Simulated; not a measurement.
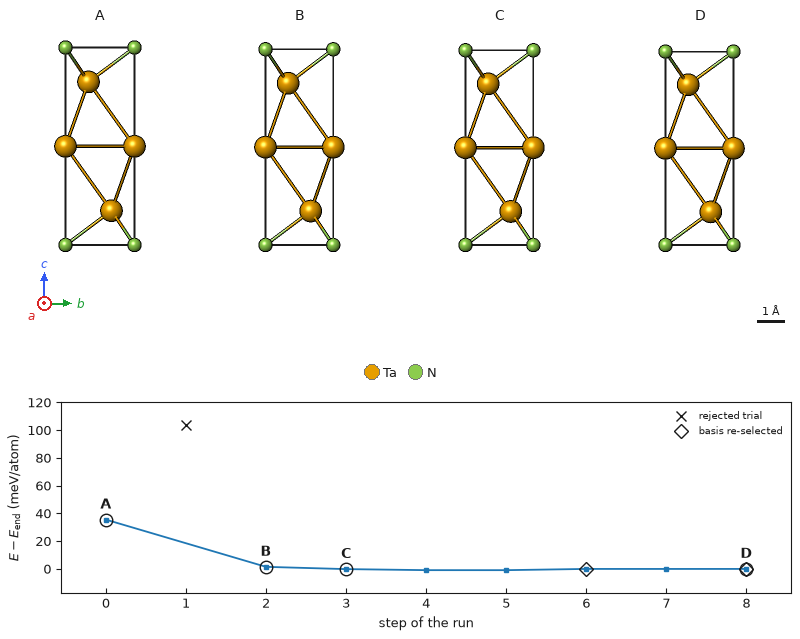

Frames of a relaxation of a crystal of Ta3N (set up in P-3m1), marked on the history of the run. A ball-and-stick model of the cell of the calculation, seen along the a axis.

The run lets cell and atoms move.

All numbers below come from an electronic-structure code, Kohn-Sham DFT of a periodic cell, LDA, built-in PAW.

Input file:
```yaml
crystal:
  lattice:
    - [3.0322239879, 0.0, 0.0]
    - [-1.516111994, 2.6259830035, 0.0]
    - [0.0, 0.0, 7.524137]
  atoms:
    - { symbol: Ta, position: [0.6666666667, 0.3333333333, 0.82607] }
    - { symbol: Ta, position: [0.3333333333, 0.6666666667, 0.17393] }
    - { symbol: Ta, position: [0.0, 0.0, 0.5] }
    - { symbol: "N", position: [0.0, 0.0, 0.0] }
hamiltonian:
  xc: lda
  pseudopotentials: { kind: paw }
kpoints:
  mp_grid: { grid: [7, 7, 3] }
scf:
  occupations: { method: fermi_dirac, width: 0.05 }
output:
  forces: true
  stress: true
  eigenvalues: true
relax:
  f_tol: 0.01
  max_steps: 40
  cell: { stress_tol: 0.05 }
```

Launched with:
```bash
dft run input.yaml --threads 2 --pin off --max-ram 5632MiB --backend cpu --events-out ev --progress --plain --runs-dir out
```

What happens along the run?

Answer. The energy falls by 35.5 meV per atom in 5 accepted moves (8 points after the start). Largest force component: 0.69 eV/Å at the start, 0.00064 eV/Å at the end. Pressure: −13.31 GPa at the start and 0.00 GPa at the end. The line search rejected the trial step at point 1 of the run, counted from 0. At 2 points the geometry stayed and the basis and grid were re-selected for the new cell (energy shift of 0.9 meV per atom at most each time). The largest moves relative to the cell, 0.020 Å, are those of Ta atoms. N stays in place. Cell: a = b 3.032 → 2.988 Å (−1.5 %), c 7.524 → 7.370 Å (−2.1 %). Volume −4.9 %. Among the contacts that change: Ta–Ta 3.149 → 3.057 Å, N–Ta 2.186 → 2.137 Å, Ta–Ta 3.032 → 2.988 Å, Ta–Ta 3.014 → 2.974 Å. The space group stays P-3m1 (No. 164). At step 1 the optimiser overshot: the energy rose above the start, and later steps came back. Cost: 10 s on 2 threads of Arm Neoverse V2 (shared host), peak memory 0.33 GiB. Energy changes below include the shifts from bases selected anew. From step 0 to 2: volume −4.3 %, energy −34.0 meV per atom. From step 2 to 3: volume −0.2 %, energy −1.6 meV per atom. From step 3 to 8: volume −0.4 %, energy +0.1 meV per atom.

```json
{"step": "0", "E − E(0), meV/atom": "0.00", "largest force component, eV/Å": "0.6928", "pressure, GPa": "-13.31", "volume, Å³/atom": "14.978", "note": ""}
{"step": "1", "E − E(0), meV/atom": "67.96", "largest force component, eV/Å": "0.8004", "pressure, GPa": "26.62", "volume, Å³/atom": "13.030", "note": "rejected"}
{"step": "2", "E − E(0), meV/atom": "-34.04", "largest force component, eV/Å": "0.3049", "pressure, GPa": "-2.31", "volume, Å³/atom": "14.334", "note": ""}
{"step": "3", "E − E(0), meV/atom": "-35.67", "largest force component, eV/Å": "0.1628", "pressure, GPa": "-1.38", "volume, Å³/atom": "14.301", "note": ""}
{"step": "4", "E − E(0), meV/atom": "-36.43", "largest force component, eV/Å": "0.0281", "pressure, GPa": "0.11", "volume, Å³/atom": "14.246", "note": ""}
{"step": "5", "E − E(0), meV/atom": "-36.44", "largest force component, eV/Å": "0.0029", "pressure, GPa": "-0.01", "volume, Å³/atom": "14.249", "note": ""}
{"step": "6", "E − E(0), meV/atom": "-35.54", "largest force component, eV/Å": "0.0031", "pressure, GPa": "-0.11", "volume, Å³/atom": "14.249", "note": "same geometry, new basis"}
{"step": "7", "E − E(0), meV/atom": "-35.56", "largest force component, eV/Å": "0.0006", "pressure, GPa": "0.00", "volume, Å³/atom": "14.243", "note": ""}
{"step": "8", "E − E(0), meV/atom": "-35.54", "largest force component, eV/Å": "0.0006", "pressure, GPa": "0.00", "volume, Å³/atom": "14.243", "note": "same geometry, new basis"}
```
